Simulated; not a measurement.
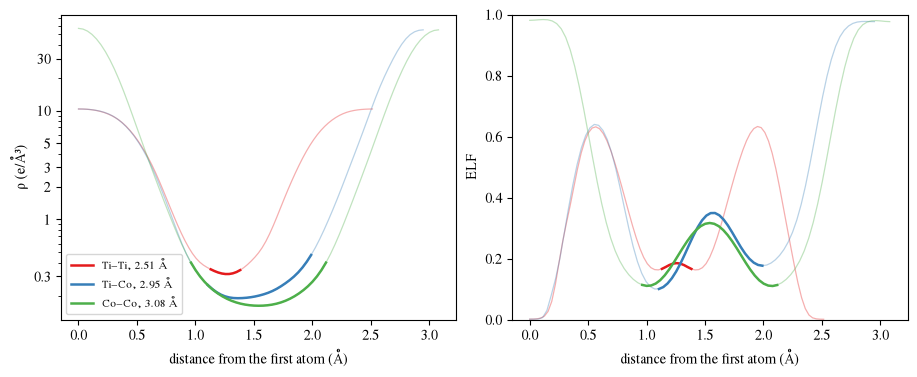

Figure 1: Ti₂Co. Valence charge density (pseudo) and ELF along straight lines between neighbouring atoms. Thin, pale parts lie inside the atomic spheres.

Space group Fd-3m; computed pressure about −11 GPa in this cell; spin-polarised.

Computed with DFT LDA, scalar-relativistic, plane waves, PAW.

The density is the valence pseudo-density of a PAW calculation; it isn't the true density close to the nuclei.

### What can be read from the curves?

Ti–Ti (2.51 Å): ρ at the midpoint is about 0.32 e/Å³; the ELF is about 0.20 at the midpoint; no shared electron pair shows on this line.
Ti–Co (2.95 Å): the density is about 0.19 e/Å³ at the midpoint; the ELF is about 0.35 at the midpoint.
Co–Co (3.08 Å): ρ at the midpoint is about 0.16 e/Å³; the ELF is about 0.30 at the midpoint.

The LDA single point behind this (6 atoms in its input) needed 73 s on one thread of Intel Xeon 6975P-C (Granite Rapids), with a peak memory of 0.81 GiB. The host was shared, so the time is rough. The program was a development build.
